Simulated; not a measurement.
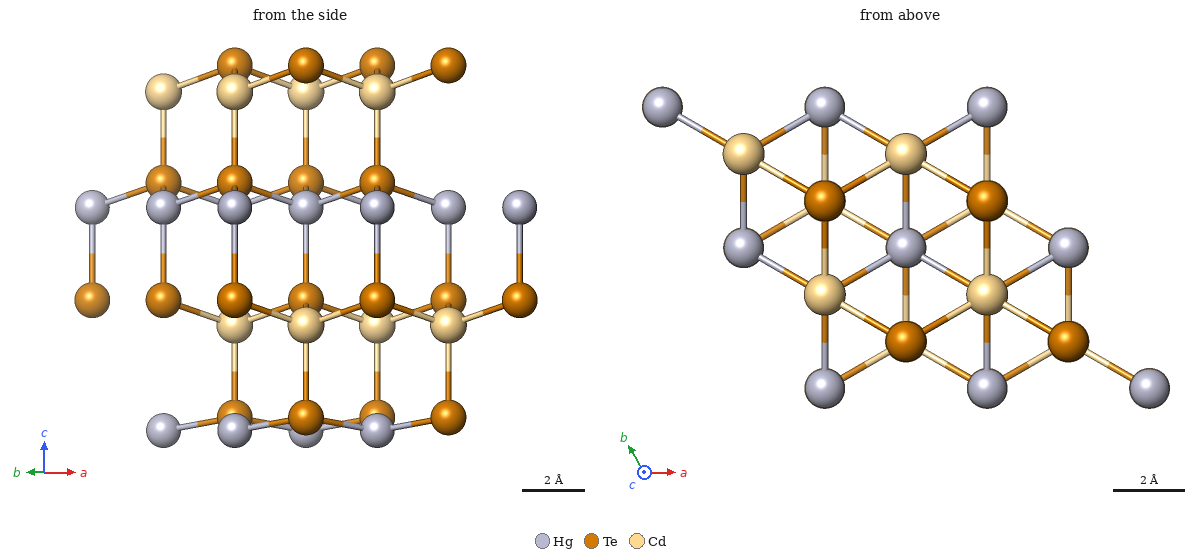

A ball-and-stick picture of a periodic slab, seen from the side and from above. The surface normal points up in side views; the vacuum is left out. 2×2 cells are drawn in the plane, with atoms at the edges repeated.

The cell holds 2 Cd, 2 Hg, 4 Te. The slab was cut from bulk CdHgTe2 (R3m).

Question: How far apart are the outermost atoms along the normal?

Answer: About 12 Å from the lowest to the highest atom.

Question: Along which plane was the crystal cut?

Answer: (0 0 1).

Theory: DFT PBEsol, scalar-relativistic, plane waves, PAW. Numerical settings: plane waves up to 420 eV, a 9×9×1 sampling of the Brillouin zone, Gaussian smearing of 0.1 eV, no spin polarisation.

Question: Estimate the work function for the two faces.

Answer: 6.03 eV at the top and 3.10 eV at the bottom.

It derives from a structure based on an entry of the Materials Project, from which, or from its relaxed cell, a slab was cut. The atoms were relaxed in a fixed cell with DFT PBEsol, scalar-relativistic, plane waves, PAW.

Timing: a run of the PBEsol relaxation behind this (8 atoms in its input) took 94 s of wall time on 4 threads of Arm Neoverse V2, with a peak memory of 1.4 GiB. The host was shared with other jobs. The program was a development build.
